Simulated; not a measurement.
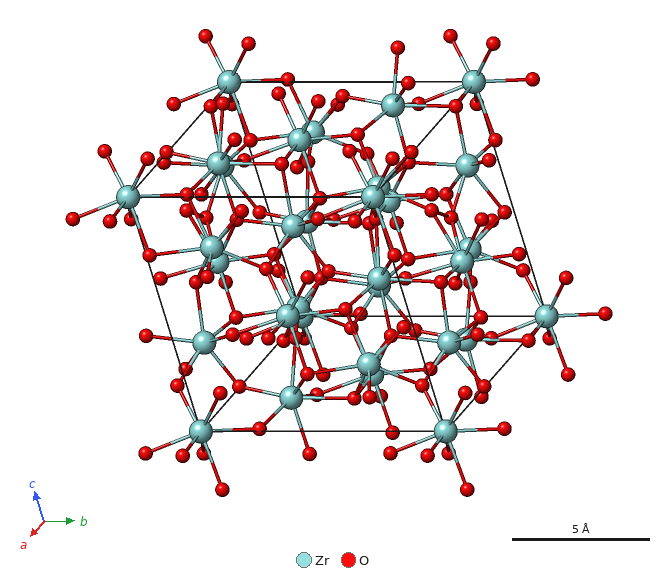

Shown here is a ball-and-stick view of the crystal, taken from a general direction. The lines enclose the simulation cell; boundary atoms appear with their images. Some neighbours outside the box are added. Cell: a = 8.979 Å, b = 8.979 Å, c = 8.979 Å, α = 107.28°, β = 110.35°, γ = 110.81°.

- The material is Zr$_{16}$O$_{33}$.
- Apart from translations it has no symmetry (space group P1).
- The cell has 49 atoms, namely 16 Zr, 33 O.

The model was built from a structure listed in the Materials Project, repeated into a supercell with a point defect put in. The atoms were relaxed in a fixed cell with DFT PBE, scalar-relativistic, plane waves, PAW.

Time and hardware: a run of the PBE relaxation behind this needed 6.5 min of wall time on 4 threads of AMD EPYC 7R43 (Zen 3). Shared host; development build.
